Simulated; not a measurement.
**Sn: density, localisation and related maps**

```
Sn
1.0
     5.38787    0.00000    0.00000
     0.00000    5.38787    0.00000
     0.00000    0.00000    3.80998
Sn
4
Direct
  0.00000 0.50000 0.25000
  0.50000 0.00000 0.75000
  0.00000 0.00000 0.00000
  0.50000 0.50000 0.50000
```

Space group I4₁/amd; a cell that goes back to a database of computed crystals (as listed there, or changed since), not necessarily the ambient phase; computed pressure about 4 GPa in this cell.

Level of theory: DFT r2SCAN, scalar-relativistic, plane waves, PAW.

Core electrons are frozen (PAW), and the valence fields are smoothed inside the atomic spheres.

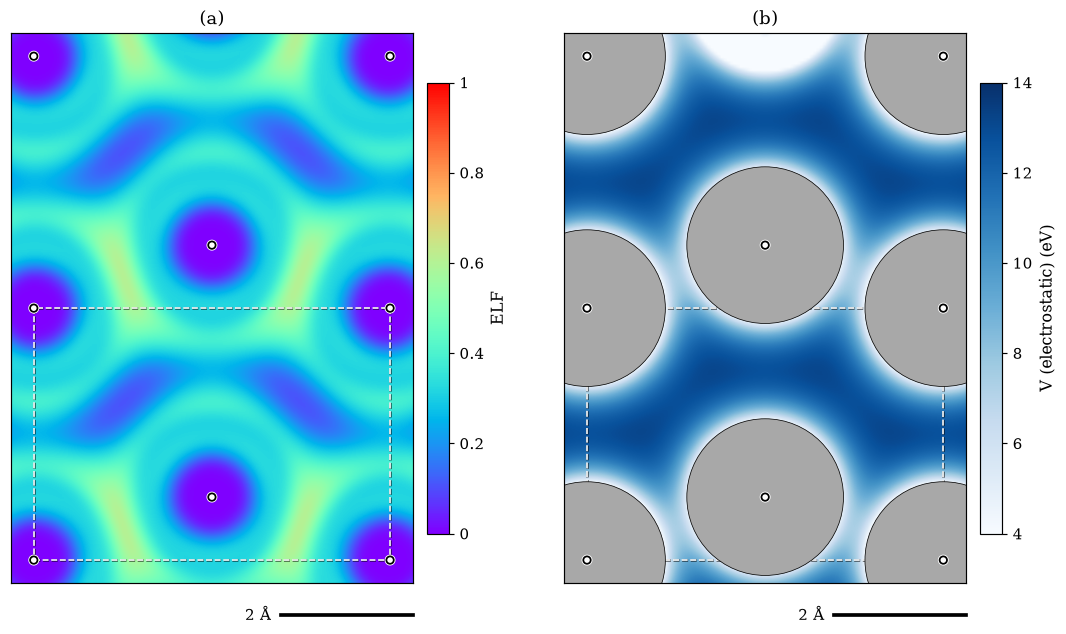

Figure 1. (a) electron localisation function; (b) electrostatic potential energy of an electron on the (010) plane of the conventional cell. Circles mark the nuclei in the plane (Sn). Grey discs cover the atomic cores in the potential map.

**What do the fields say about this system?**

The section cuts through Sn sites. Sn–Sn (2.86 Å): the ELF peaks at about 0.60 between the atoms. Outside the cores the potential energy rises away from the atoms and is highest about 2.0 Å from the nearest atoms; its zero is arbitrary.

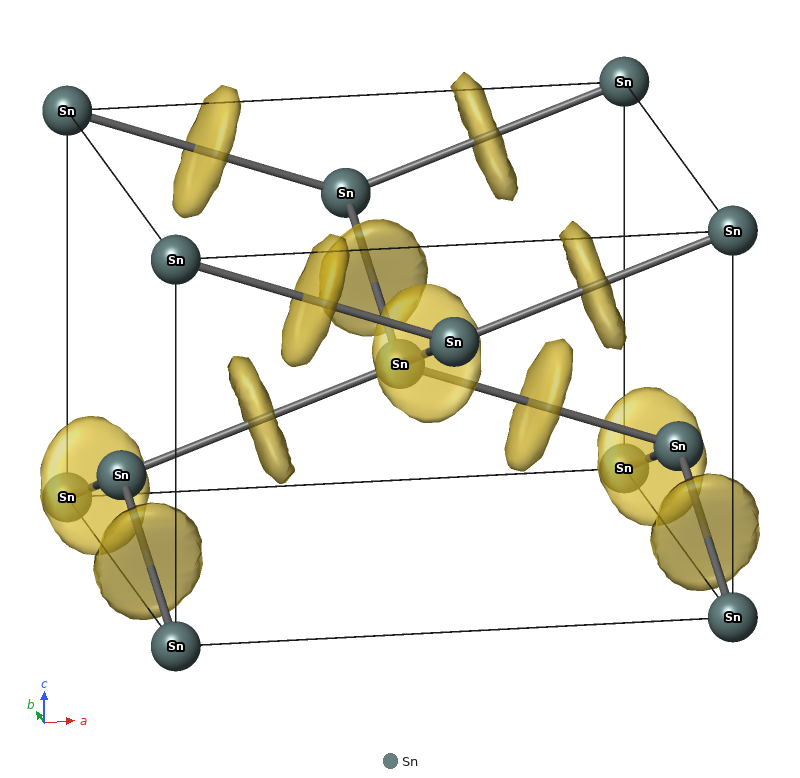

Figure 2. Isosurface of the ELF at 0.55 (yellow), seen slightly off an axis. Only the valence region is drawn (cores and ρ < 0.01 e/Å³ removed). Sticks mark near contacts.

**Describe the localisation domains.**

The surface consists of eight regions between bonded Sn–Sn atoms, counted in one cell of 4 atoms. Any copies at cell faces, edges or corners count once.

**Metal or insulator at this level of theory?**

It is metallic or semimetallic at this level of theory: no gap opens.

Timing: the r2SCAN single point behind this (2 atoms in its input) took 76 s on one thread of Arm Neoverse V1, with a peak memory of 0.83 GiB. Launch command: `dft run input.yaml --threads 1 --pin off --max-ram 2560MiB --backend cpu --events-out ev --progress --plain --runs-dir out`. The host was shared, and the program was a development build.
